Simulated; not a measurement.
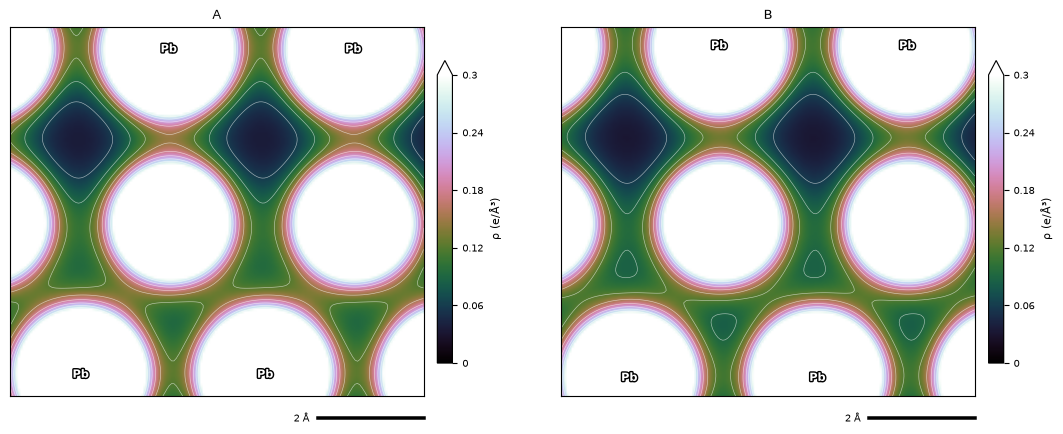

Pb. The valence pseudo-density of two cells that differ in size, on the (100) plane of each (indices in the axes of the calculation cell), at one length scale and on one colour scale: B has 33.7 Å³ an atom and A 31.8.

Method: Kohn-Sham DFT of a periodic cell, LDA, built-in PAW.

Core electrons are frozen (PAW), and the valence fields are smoothed inside the atomic spheres.

Q: What changes from the larger cell to the smaller?

A: From the larger cell to the smaller, one Pb–Pb contact goes from 3.55 to 3.48 Å, and the density at its midpoint from 0.11 to 0.12 e/Å³; the pressure goes from −4.4 to −2.5 GPa.

Of two timed runs behind this (LDA single point), the shorter took 8.2 s of wall time and the longer 8.7 s, on 2 threads of Intel Xeon at 2.5 GHz (Skylake/Cascade Lake). Shared hosts; development build.
